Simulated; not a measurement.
System: Ru, space group P6_3/mmc (No. 194).

Structure:
```yaml
crystal:
  lattice:
    - [2.70250, 0.00000, 0.00000]
    - [-1.35120, 2.34040, 0.00000]
    - [0.00000, 0.00000, 4.26580]
  atoms:
    - { symbol: Ru, position: [0.33333, 0.66667, 0.25000] }
    - { symbol: Ru, position: [0.66667, 0.33333, 0.75000] }
```

Input of one of the runs behind the figure:
```
crystal:
  lattice:
    - [2.6815535007, 0.0, 0.0]
    - [-1.3407767503, 2.3222934533, 0.0]
    - [0.0, 0.0, 4.2347677993]
  atoms:
    - { symbol: Ru, position: [0.3333333333, 0.6666666667, 0.25] }
    - { symbol: Ru, position: [0.6666666667, 0.3333333333, 0.75] }
basis:
  ecutwfc: 500
kpoints:
  mp_grid: { grid: [18, 18, 10] }
hamiltonian:
  xc: r2scan
scf:
  occupations: { method: gaussian, width: 0.1 }
output:
  forces: true
  stress: true
  eigenvalues: true
relax:
  adjacent_minimum: "off"
  f_tol: 0.008
  max_steps: 50
  cell: { stress_tol: 0.08, p_target: 8.0 }
```

Command:
```bash
dft run input.yaml --threads 1 --pin off --max-ram 2560MiB --backend cpu --events-out ev --progress --plain --runs-dir out
```

Method: volume, enthalpy and cell of a crystal along a series of hydrostatic pressures at zero temperature, keeping its symmetry; changes are against the given cell; the k mesh follows the cell and the gap; plane waves with PAW datasets, Γ-centred k mesh; energies extrapolated to zero smearing. Level: r2SCAN, no spin polarisation.

- wave cutoff: 500 eV
- occupations: Gaussian
- k mesh at zero pressure: 18×18×10
- smearing width at zero pressure: 0.1 eV

The change of b equals the change of a.

Predict the volume change, change of a, change of c and enthalpy change against applied pressure. The applied pressure takes the values −3, 0, 3, 8, 15, 30, 60 GPa.

The volume change falls from 0.91 % at applied pressure −3 GPa to −12.21 % at 60 GPa. The change of a falls from 0.31 % at applied pressure −3 GPa to −4.42 % at 60 GPa. The change of c falls from 0.28 % at applied pressure −3 GPa to −3.91 % at 60 GPa. The enthalpy change rises from −0.25 eV/atom at applied pressure −3 GPa to 4.71 eV/atom at 60 GPa.

| applied pressure (GPa) | volume change (%) | change of a (%) | change of c (%) | enthalpy change (eV/atom) |
| --- | --- | --- | --- | --- |
| −3 | 0.91 | 0.31 | 0.28 | −0.25 |
| 0 | 0.00 | 0.00 | 0.00 | 0.00 |
| 3 | −0.88 | −0.31 | −0.26 | 0.25 |
| 8 | −2.23 | −0.78 | −0.67 | 0.67 |
| 15 | −3.96 | −1.40 | −1.21 | 1.24 |
| 30 | −7.17 | −2.56 | −2.23 | 2.43 |
| 60 | −12.21 | −4.42 | −3.91 | 4.71 |

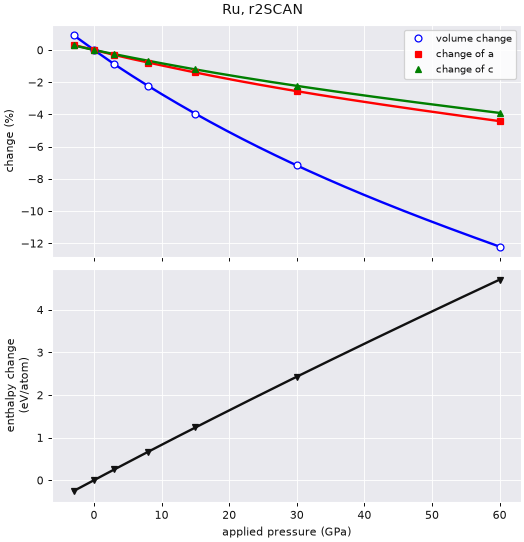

Time and hardware: 7 timed runs behind this (inputs of 2 atoms) took 39 to 57 s of wall time each (median 42 s), on one thread of Arm Neoverse V2. Of these: r2SCAN cell relaxation, 53 s. The hosts were shared with other jobs. The program was a development build.
